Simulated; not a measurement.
**Si2N2O: a failed or faulty run and its cure**

System: Si2N2O (Cmc2₁, 10 atoms in the cell).
Method of run A: DFT, PBEsol, plane waves, PAW.

The structure derives from an entry of the Crystallography Open Database. Text and figures count atoms from 1; the logs count them from 0 in places.

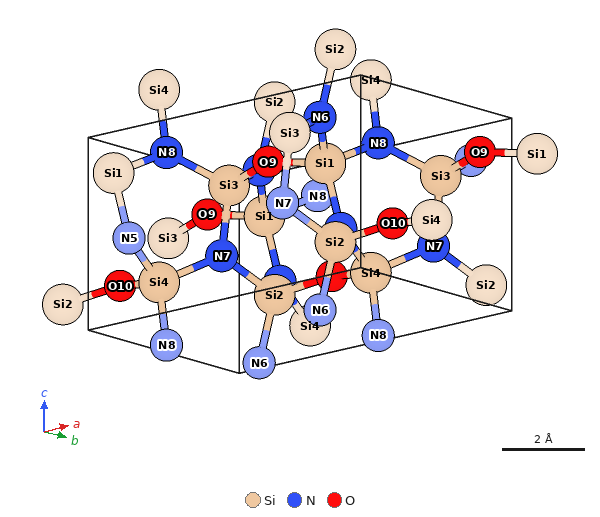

The structure as given in the input (ball-and-stick view of the cell 2 times as large as that of the calculation, set on its symmetry axes, seen at an oblique angle; neighbours outside the cell are drawn fainter; atoms are numbered from 1 in the order of the input). An atom can appear more than once, as a periodic image. Near neighbours in the periodic cell (some may lie outside the picture): Si has 3 N at 1.73 Å and 1 O at 1.63 Å; N has 3 Si at 1.73 Å; O has 2 Si at 1.63 Å.

The input, run A:
```yaml
crystal:
  lattice:
    - [4.4627434002, -2.7600123791, 0.0]
    - [4.4627434002, 2.7600123791, 0.0]
    - [0.0, 0.0, 4.8615385927]
  atoms:
    - { symbol: Si, position: [0.0258072843, 0.3275131581, 0.2757372523] }
    - { symbol: Si, position: [0.9741927157, 0.6724868419, 0.7757372523] }
    - { symbol: Si, position: [0.6724868419, 0.9741927157, 0.2757372523] }
    - { symbol: Si, position: [0.3275131581, 0.0258072843, 0.7757372523] }
    - { symbol: "N", position: [0.0943406223, 0.3424019059, 0.6208711345] }
    - { symbol: "N", position: [0.9056593777, 0.6575980941, 0.1208711345] }
    - { symbol: "N", position: [0.6575980941, 0.9056593777, 0.6208711345] }
    - { symbol: "N", position: [0.3424019059, 0.0943406223, 0.1208711345] }
    - { symbol: O, position: [0.7894655144, 0.2105344856, 0.2227832265] }
    - { symbol: O, position: [0.2105344856, 0.7894655144, 0.7227832265] }
basis:
  ecutwfc: 420
kpoints:
  mp_grid: { grid: [6, 6, 6] }
hamiltonian:
  xc: pbesol
scf:
  occupations: { method: fermi_dirac, width: 0.3 }
  n_extra_bands: 0
  max_iter: 60
output:
  forces: true
  eigenvalues: true
  stress: true
relax:
  adjacent_minimum: "off"
  f_tol: 0.01
  max_steps: 80
  cell: { stress_tol: 0.05 }
```

Command:
```bash
dft run input.yaml --threads 4 --pin off --max-ram 9216MiB --backend cpu --events-out ev --progress --plain --runs-dir out
```

Hardware: 4 threads of Intel Xeon (Granite Rapids), 32 GiB of memory available, shared host.

Output (run A):
```
Error: inconsistent input (scf.n_extra_bands, scf.occupations.method): n_bands = 24 leaves no empty band above the 24 bands per channel that the deck's 48 electrons occupy, and the occupations search for the Fermi level (a smearing at a finite width, or tetrahedra): a level found among occupied bands alone can fill a metal as an insulator; raise scf.n_extra_bands until at least 25 bands are solved (omitted, it auto-derives to 37) (see scf.n_extra_bands in the input reference)
```

Question: What went wrong, and how is the input to be mended?

Answer: A setting was made wrong on purpose: too few bands (`scf.n_extra_bands` and `scf.occupations`). Smearing needs empty bands above the Fermi level. The program refused the input: “inconsistent input (scf.n_extra_bands, scf.occupations.method): n_bands = 24 leaves no empty band above the 24 bands per channel that the deck's 48 electrons occupy, and the occupations search for the Fermi level (a smearing at a finite width, or tetrahedra): a level found among occupied bands alone can fill a metal as an insulator …”

A run of the same system that converges differs from this input as follows (lines with − go, lines with + come):
```diff
-  occupations: { method: fermi_dirac, width: 0.3 }
-  n_extra_bands: 0
-  max_iter: 60
+  occupations: { method: gaussian, width: 0.02 }
```

Output, shortened to warnings, some set-up lines, iterations and results (run B):
```
Basis set: ecut = 420 eV, 2319 PW (Γ), exchange–correlation on 72×72×72 points (8 copies of the dense FFT grid, shifted against one another)
Symmetry: 4 space group operations
k-points: 52 of 216 (time reversal used)
Initial density: superposition of atomic densities (neutral atoms: chi_scale 0, normalization atom), corrected by the library's trained network
[...]
SCF iter   1: F=—  HF=-5133.774666 eV  |F-HF|=—  |Δ(HF+E_count)|=         —  Δρ=1.02e-2  dr2=1.11e-1  ethr=1.77e-3  ⟨swp⟩=7.2  Hψ=9716  notcnv=0  defer=5
SCF iter   2: F=—  HF=-5133.743119 eV  |F-HF|=—  |Δ(HF+E_count)|=   3.15e-2  Δρ=1.68e-3  dr2=2.40e-3  ethr=2.31e-4  ⟨swp⟩=2.8  Hψ=3590  notcnv=0  defer=183
SCF iter   3: F=—  HF=-5133.743154 eV  |F-HF|=—  |Δ(HF+E_count)|=   3.48e-5  Δρ=8.77e-4  dr2=6.69e-4  ethr=5.01e-6  ⟨swp⟩=2.7  Hψ=2645  notcnv=0  defer=183
SCF iter   4: F=—  HF=-5133.743278 eV  |F-HF|=—  |Δ(HF+E_count)|=   1.24e-4  Δρ=3.68e-4  dr2=1.46e-4  ethr=1.39e-6  ⟨swp⟩=2.8  Hψ=2999  notcnv=0  defer=183
SCF iter   5: F=—  HF=-5133.743262 eV  |F-HF|=—  |Δ(HF+E_count)|=   1.61e-5  Δρ=7.49e-5  dr2=8.10e-6  ethr=3.04e-7  ⟨swp⟩=2.0  Hψ=2506  notcnv=0  defer=183
[... 42 lines ...]
SCF iter   2: F=—  HF=-5133.743614 eV  |F-HF|=—  |Δ(HF+E_count)|=   2.13e-5  Δρ=5.11e-6  dr2=3.93e-9  ethr=2.05e-11  ⟨swp⟩=4.0  Hψ=4759  notcnv=0
SCF iter   3: F=—  HF=-5133.743615 eV  |F-HF|=—  |Δ(HF+E_count)|=   2.50e-7  Δρ=2.80e-6  dr2=6.83e-10  ethr=8.18e-12  ⟨swp⟩=2.2  Hψ=2622  notcnv=0
SCF iter   4: F=-5133.743615 eV  HF=-5133.743615 eV  |F-HF|=6.11e-10  |Δ(HF+E_count)|=   1.17e-7  Δρ=3.03e-7  dr2=4.30e-11  ethr=1.00e-12  ⟨swp⟩=3.7  Hψ=7583  notcnv=0
SCF 7 converged in 4 iterations: F = -5133.743615 eV  dr2 = 4.30e-11
relax step   7: F+E_penalty+E_count = -5133.74361472 eV  Δ(F+E_penalty+E_count) = +6.217e-5 eV  max|allowed force component| = 6.509e-4 eV/Å  Δτ_max = 0.0000 Å  P = +0.001 …
basis re-selected at this cell: Δ(F+E_penalty+E_count) = +6.217e-5 eV, ΔP = -0.001 GPa vs the last step (what re-selecting the basis moved, of the pressure what is left beyond the Pulay correction that the steps carried, after the strain that the cell walked since its last selection, with what the …
SCF converged after 4 iterations
Free energy (F): -5133.743615 eV
Harris-Foulkes:  -5133.743615 eV  (|F-HF|=6.11e-10)
Internal energy: -5133.743615 eV  (E = F + TS)
E sigma→0 (E₀):  -5133.743615 eV
Fermi energy:    7.742241 eV
--- Per-component energies (eV) ---
  E_band       = -89.058503
  E_kinetic    = 1073.923736
  E_local      = -2264.346872  (includes V_loc(G=0)·N_el)
  E_nonlocal   = 376.880307
  E_hartree    = 788.591817
  E_xc         = -610.387907
  E_vxc        = -688.790895  (∫ρ·V_xc dr)
  E_paw        = -2795.519790  (= ΣΔE_a)
  E_vpaw       = -163.913964  (= ΣTr[D̂ρ^β])
  E_aug_tail   = 0.005517  (compensation charges beyond the density's cutoff)
  E_ewald      = -1703.199637
  E_core_change = 0.309214  (= ΣΔE_core)
  E_smearing   = -0.000000  (= −TS)
  E_closure    = -0.000000  (closes the sum)
  Σ components = -5133.743615   (vs F -5133.743615, Δ=0.00e0)
--- Forces (eV/Å), atoms counted from 1 ---
  atom   1  Si    -0.00041451     0.00038868    -0.00006235
  atom   2  Si     0.00041451    -0.00038868    -0.00006235
  atom   3  Si     0.00041451     0.00038868    -0.00006235
  atom   4  Si    -0.00041451    -0.00038868    -0.00006235
  atom   5  N     -0.00042180    -0.00001263    -0.00026309
  atom   6  N      0.00042180     0.00001263    -0.00026309
  atom   7  N      0.00042180    -0.00001263    -0.00026309
  atom   8  N     -0.00042180     0.00001263    -0.00026309
  atom   9  O     -0.00000000    -0.00006703     0.00065096
  atom  10  O      0.00000000     0.00006703     0.00065096
  max |Σ_I F_I| component: 1.59e-7 eV/Å
--- Stress (GPa, compression-positive) ---
       -0.016468       0.000000      -0.000000
        0.000000       0.011883      -0.000000
       -0.000000      -0.000000       0.006487
  P = ⅓ Tr σ = 0.0006 GPa (0.006 kbar)
--- Relaxed structure (6 steps of the walk, 5 accepted, 1 SCFs on fresh bases) ---
  F+E_penalty+E_count = -5133.74361472 eV   max|allowed force component| = 6.509e-4 eV/Å   (the final SCF, on the basis selected at the relaxed cell)
[...]
```

The two runs side by side:

| quantity | run A | run B |
| --- | --- | --- |
| outcome | refused | converged |
| free energy per atom (eV) | – | −513.3744 |
| gap on the mesh (eV) | – | 4.94 |
| pressure (GPa) | – | 0.00 |
| volume per atom (Å³) | – | 11.97 |
| largest force (eV/Å) | – | 0.001 |
| SCF iterations | – | 38 |
| irreducible k-points | – | 52 |
